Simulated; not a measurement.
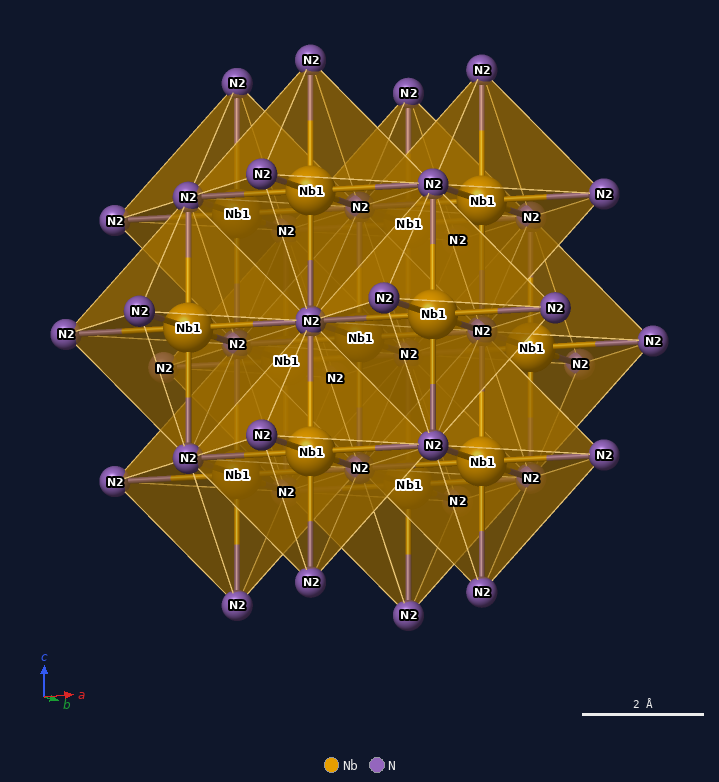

Fig. 1: The structure of the first run (polyhedral view of the cell 4 times as large as that of the calculation, set on its symmetry axes, seen at an oblique angle; polyhedra are completed across the faces of the cell; atoms are numbered from 1 in the order of the input).

**NbN: a changed input and its effect**

System: NbN (Fm-3m, 2 atoms in the cell).
Method of the first run: DFT PBE, scalar-relativistic, plane waves, PAW, no spin polarisation.

The structure derives from an entry of the Crystallography Open Database. Text and figures count atoms from 1; the logs count them from 0 in places.

**Input file, the first run**
```yaml
crystal:
  lattice:
    - [0.0, 2.1945, 2.1945]
    - [2.1945, 0.0, 2.1945]
    - [2.1945, 2.1945, 0.0]
  atoms:
    - { symbol: Nb, position: [0.5, 0.5, 0.5] }
    - { symbol: "N", position: [0.0, 0.0, 0.0] }
basis:
  ecutwfc: 420
kpoints:
  mp_grid: { grid: [16, 16, 16] }
hamiltonian:
  xc: pbe
scf:
  occupations: { method: gaussian, width: 0.1 }
output:
  forces: true
  stress: true
  eigenvalues: true
  write_density: true
  write_potential: true
  elf: true
  volumetric_format: npy
relax:
  adjacent_minimum: "off"
  f_tol: 0.005
  max_steps: 80
  cell: { stress_tol: 0.05 }
```

Launched with:
```bash
dft run input.yaml --threads 1 --pin off --max-ram 3072MiB --backend cpu --events-out ev --progress --plain --runs-dir out
```

Hardware: 1 thread of Intel Xeon @ 2.50GHz (Skylake/Cascade Lake), 32 GiB of memory available, shared host.

**Output, shortened to warnings, some set-up lines, iterations and results (the first run)**
```
Basis set: ecut = 420 eV, 411 PW (Γ), exchange–correlation on 48×48×48 points (8 copies of the dense FFT grid, shifted against one another)
Symmetry: 48 space group operations
k-points: 145 of 4096
Initial density: superposition of atomic densities (neutral atoms: chi_scale 0, normalization atom), corrected by the library's trained network
[...]
SCF iter   1: F=—  HF=-4938.200195 eV  |F-HF|=—  |Δ(HF+E_count)|=         —  Δρ=2.07e-3  dr2=4.31e-4  ethr=1.77e-3  ⟨swp⟩=5.1  Hψ=21865  notcnv=0  defer=15
SCF iter   2: F=—  HF=-4938.200274 eV  |F-HF|=—  |Δ(HF+E_count)|=   7.92e-5  Δρ=1.21e-3  dr2=1.63e-4  ethr=2.40e-6  ⟨swp⟩=2.6  Hψ=4679  notcnv=0  defer=16
SCF iter   3: F=—  HF=-4938.200360 eV  |F-HF|=—  |Δ(HF+E_count)|=   8.58e-5  Δρ=1.93e-4  dr2=7.26e-6  ethr=9.08e-7  ⟨swp⟩=2.5  Hψ=2612  notcnv=0  defer=16
SCF iter   4: F=—  HF=-4938.200355 eV  |F-HF|=—  |Δ(HF+E_count)|=   4.80e-6  Δρ=4.85e-5  dr2=1.75e-7  ethr=4.03e-8  ⟨swp⟩=2.5  Hψ=3049  notcnv=0  defer=16
SCF iter   5: F=-4938.200356 eV  HF=-4938.200356 eV  |F-HF|=3.91e-9  |Δ(HF+E_count)|=   2.98e-7  Δρ=7.24e-6  dr2=5.77e-9  ethr=9.74e-10  ⟨swp⟩=2.6  Hψ=3073  notcnv=0  defer=16
[... 50 lines ...]
SCF iter   5: F=-4938.210733 eV  HF=-4938.210733 eV  |F-HF|=9.09e-13  |Δ(HF+E_count)|=  2.73e-12  Δρ=8.99e-8  dr2=8.34e-13  ethr=1.00e-12  ⟨swp⟩=1.0  Hψ=2465  notcnv=0
SCF iter   6: F=-4938.210733 eV  HF=-4938.210733 eV  |F-HF|=0.00e0  |Δ(HF+E_count)|=  9.09e-13  Δρ=5.46e-8  dr2=3.06e-13  ethr=1.00e-12  ⟨swp⟩=1.0  Hψ=2465  notcnv=0
SCF iter   7: F=-4938.210733 eV  HF=-4938.210733 eV  |F-HF|=9.09e-13  |Δ(HF+E_count)|=  9.09e-13  Δρ=2.33e-8  dr2=5.67e-14  ethr=1.00e-12  ⟨swp⟩=2.9  Hψ=7138  notcnv=0
SCF 7 converged in 7 iterations: F = -4938.210733 eV  dr2 = 5.67e-14
relax step   7: F+E_penalty+E_count = -4938.21073272 eV  Δ(F+E_penalty+E_count) = +1.819e-12 eV  max|allowed force component| = 1.187e-29 eV/Å  Δτ_max = 0.0000 Å  P = +0.001 …
basis re-selected at this cell: Δ(F+E_penalty+E_count) = +1.819e-12 eV, ΔP = +0.000 GPa vs the last step (what re-selecting the basis moved, of the pressure what is left beyond the Pulay correction that the steps carried, after the strain that the cell walked since its last selection, with what the …
SCF converged after 7 iterations
Free energy (F): -4938.210733 eV
Harris-Foulkes:  -4938.210733 eV  (|F-HF|=9.09e-13)
Internal energy: -4938.204364 eV  (E = F + TS)
E sigma→0 (E₀):  -4938.207548 eV
Entropy (-TS):   -0.006369 eV (-3.185 meV/atom)
Fermi energy:    20.173515 eV
--- Per-component energies (eV) ---
  E_band       = -16.920930
  E_kinetic    = 527.488302
  E_local      = -735.593079  (includes V_loc(G=0)·N_el)
  E_nonlocal   = 163.719365
  E_hartree    = 222.141627
  E_xc         = -236.933873
  E_vxc        = -291.214104  (∫ρ·V_xc dr)
  E_paw        = -3199.987951  (= ΣΔE_a)
  E_vpaw       = -125.604753  (= ΣTr[D̂ρ^β])
  E_aug_tail   = 0.000087  (compensation charges beyond the density's cutoff)
  E_ewald      = -1679.038842
  E_smearing   = -0.006369  (= −TS)
  E_closure    = 0.000000  (closes the sum)
  Σ components = -4938.210733   (vs F -4938.210733, Δ=0.00e0)
--- Forces (eV/Å), atoms counted from 1 ---
  atom   1  Nb     0.00000000    -0.00000000    -0.00000000
  atom   2  N     -0.00000000     0.00000000     0.00000000
  max |Σ_I F_I| component: 2.25e-29 eV/Å
--- Stress (GPa, compression-positive) ---
        0.001324       0.000000      -0.000000
       -0.000000       0.001324      -0.000000
       -0.000000       0.000000       0.001324
  P = ⅓ Tr σ = 0.0013 GPa (0.013 kbar)
--- Relaxed structure (5 steps of the walk, 5 accepted, 2 SCFs on fresh bases) ---
  F+E_penalty+E_count = -4938.21073272 eV   max|allowed force component| = 1.187e-29 eV/Å   (the final SCF, on the basis selected at the relaxed cell)
  cell:  # Å, volume = 21.6103 Å³
    - [8.279977825695178e-34, 2.210771532784687, 2.210771532784687]
    - [2.210771532784687, 6.112457787534514e-34, 2.210771532784687]
    - [2.210771532784687, 2.210771532784687, -5.985071758951968e-34]
  atoms:
    - { symbol: Nb, position: [0.5, 0.5, 0.5] }
    - { symbol: N, position: [5.0280125950003844e-36, -9.141841081815224e-36, -1.46269457309048e-35] }
```

The input of the second run differs as follows (lines with − go, lines with + come):
```diff
+  hubbard: { sites: [{ species: Nb, l: d, u_eff: 8.0 }], double_counting: fll }
+  mixing: { preconditioner: none }
-  write_density: true
-  write_potential: true
-  elf: true
-  volumetric_format: npy
```

How does the second run compare with the first run?

The total energies belong to different models, so their difference says nothing on which is more stable or more accurate. The volume per atom goes from 10.81 to 11.05 Å³. The SCF takes 38 iterations over all geometry steps against 46. The two runs start from different initial densities, which also moves the count.

**Output, shortened to warnings, some set-up lines, iterations and results (the second run)**
```
Basis set: ecut = 420 eV, 411 PW (Γ), exchange–correlation on 48×48×48 points (8 copies of the dense FFT grid, shifted against one another)
Symmetry: 48 space group operations
k-points: 145 of 4096
Initial density: superposition of atomic densities (chi_scale 0.1, normalization cell, long waves kept (reshape's long-wave potential 0.00 eV rms))
[...]
SCF iter   1: F=—  HF=-4929.912111 eV  |F-HF|=—  |Δ(HF+E_count)|=         —  Δρ=1.30e-1  dr2=4.72e0  ethr=3.10e-3  ⟨swp⟩=5.0  Hψ=9275  notcnv=0
SCF iter   2: F=—  HF=-4929.441581 eV  |F-HF|=—  |Δ(HF+E_count)|=   4.71e-1  Δρ=1.19e-1  dr2=2.76e0  ethr=3.10e-3  ⟨swp⟩=3.0  Hψ=5201  notcnv=0  defer=10
SCF iter   3: F=—  HF=-4928.853169 eV  |F-HF|=—  |Δ(HF+E_count)|=   5.88e-1  Δρ=2.59e-2  dr2=7.36e-2  ethr=3.10e-3  ⟨swp⟩=2.3  Hψ=4201  notcnv=0  defer=10
SCF iter   4: F=—  HF=-4928.897078 eV  |F-HF|=—  |Δ(HF+E_count)|=   4.39e-2  Δρ=6.07e-3  dr2=1.02e-2  ethr=4.09e-4  ⟨swp⟩=2.6  Hψ=3598  notcnv=0  defer=10
SCF iter   5: F=—  HF=-4928.896357 eV  |F-HF|=—  |Δ(HF+E_count)|=   7.22e-4  Δρ=1.49e-3  dr2=3.93e-4  ethr=5.66e-5  ⟨swp⟩=1.6  Hψ=3074  notcnv=0  defer=9
[... 42 lines ...]
SCF iter   4: F=—  HF=-4928.936801 eV  |F-HF|=—  |Δ(HF+E_count)|=  4.30e-10  Δρ=2.58e-6  dr2=1.73e-9  ethr=2.16e-11  ⟨swp⟩=2.0  Hψ=2620  notcnv=0
SCF iter   5: F=—  HF=-4928.936801 eV  |F-HF|=—  |Δ(HF+E_count)|=  1.98e-10  Δρ=6.52e-7  dr2=8.75e-11  ethr=9.59e-12  ⟨swp⟩=2.4  Hψ=2499  notcnv=0
SCF iter   6: F=-4928.936801 eV  HF=-4928.936801 eV  |F-HF|=1.82e-12  |Δ(HF+E_count)|=  2.64e-11  Δρ=1.94e-7  dr2=7.41e-12  ethr=1.00e-12  ⟨swp⟩=5.1  Hψ=7202  notcnv=0
SCF 7 converged in 6 iterations: F = -4928.936801 eV  dr2 = 7.41e-12
relax step   7: F+E_penalty+E_count = -4928.93680051 eV  Δ(F+E_penalty+E_count) = -6.235e-5 eV  max|allowed force component| = 1.126e-29 eV/Å  Δτ_max = 0.0000 Å  P = +0.004 …
basis re-selected at this cell: Δ(F+E_penalty+E_count) = -6.235e-5 eV, ΔP = +0.002 GPa vs the last step (what re-selecting the basis moved, of the pressure what is left beyond the Pulay correction that the steps carried, after the strain that the cell walked since its last selection, with what the …
SCF converged after 6 iterations
Free energy (F): -4928.936801 eV
Harris-Foulkes:  -4928.936801 eV  (|F-HF|=1.82e-12)
Internal energy: -4928.930162 eV  (E = F + TS)
E sigma→0 (E₀):  -4928.933481 eV
Entropy (-TS):   -0.006639 eV (-3.319 meV/atom)
Fermi energy:    19.965919 eV
--- Per-component energies (eV) ---
  E_band       = -22.835864
  E_kinetic    = 526.152066
  E_local      = -749.559900  (includes V_loc(G=0)·N_el)
  E_nonlocal   = 163.026141
  E_hartree    = 225.247888
  E_xc         = -236.687845
  E_vxc        = -290.834265  (∫ρ·V_xc dr)
  E_hubbard    = 9.111778  (on-site DFT+U / exact-exchange correction)
  E_vhub       = 3.100340  (the Hubbard potential's part of the band-sum identity)
  E_paw        = -3199.679742  (= ΣΔE_a)
  E_vpaw       = -125.216114  (= ΣTr[D̂ρ^β])
  E_aug_tail   = 0.000098  (compensation charges beyond the density's cutoff)
  E_ewald      = -1666.540646
  E_smearing   = -0.006639  (= −TS)
  E_closure    = 0.000000  (closes the sum)
  Σ components = -4928.936801   (vs F -4928.936801, Δ=0.00e0)
--- Forces (eV/Å), atoms counted from 1 ---
  atom   1  Nb     0.00000000    -0.00000000     0.00000000
  atom   2  N     -0.00000000     0.00000000    -0.00000000
  max |Σ_I F_I| component: 1.96e-29 eV/Å
--- Stress (GPa, compression-positive) ---
        0.004234      -0.000000      -0.000000
       -0.000000       0.004234      -0.000000
       -0.000000      -0.000000       0.004234
  P = ⅓ Tr σ = 0.0042 GPa (0.042 kbar)
Occupation matrices written to [file]
--- Relaxed structure (5 steps of the walk, 5 accepted, 2 SCFs on fresh bases) ---
  F+E_penalty+E_count = -4928.93680051 eV   max|allowed force component| = 1.126e-29 eV/Å   (the final SCF, on the basis selected at the relaxed cell)
  cell:  # Å, volume = 22.1002 Å³
    - [7.125561630546248e-34, 2.2273511795271883, 2.2273511795271883]
    - [2.2273511795271883, -3.3199556434773566e-34, 2.2273511795271883]
    - [2.2273511795271883, 2.2273511795271883, 8.91690105756728e-34]
  atoms:
    - { symbol: Nb, position: [0.5, 0.5, 0.5] }
[...]
```

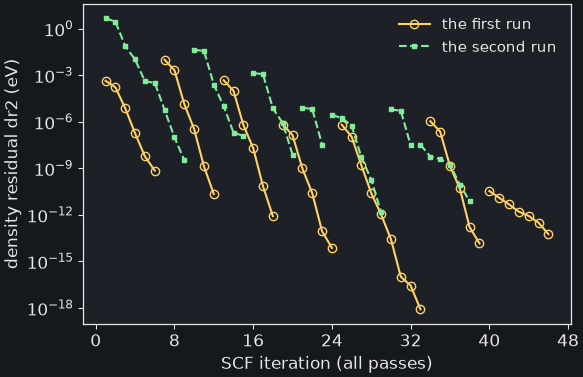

Fig. 2: Convergence of the two runs: density residual dr2 against the SCF iteration. A break in a curve parts two SCF passes. The first run takes 46 iterations in all, and the second run takes 38.

**The two runs side by side**

| quantity | the first run | the second run |
| --- | --- | --- |
| outcome | converged | converged |
| free energy per atom (eV) | −2469.1054 | −2464.4684 |
| energy per atom, smearing taken to zero (eV) | −2469.1038 | −2464.4667 |
| gap on the mesh (eV) | 0.00 | 0.00 |
| pressure (GPa) | 0.00 | 0.00 |
| volume per atom (Å³) | 10.81 | 11.05 |
| largest force (eV/Å) | 0.000 | 0.000 |
| SCF iterations | 46 | 38 |
| irreducible k-points | 145 | 145 |
| wall time (shared host) | 29 s | 40 s |
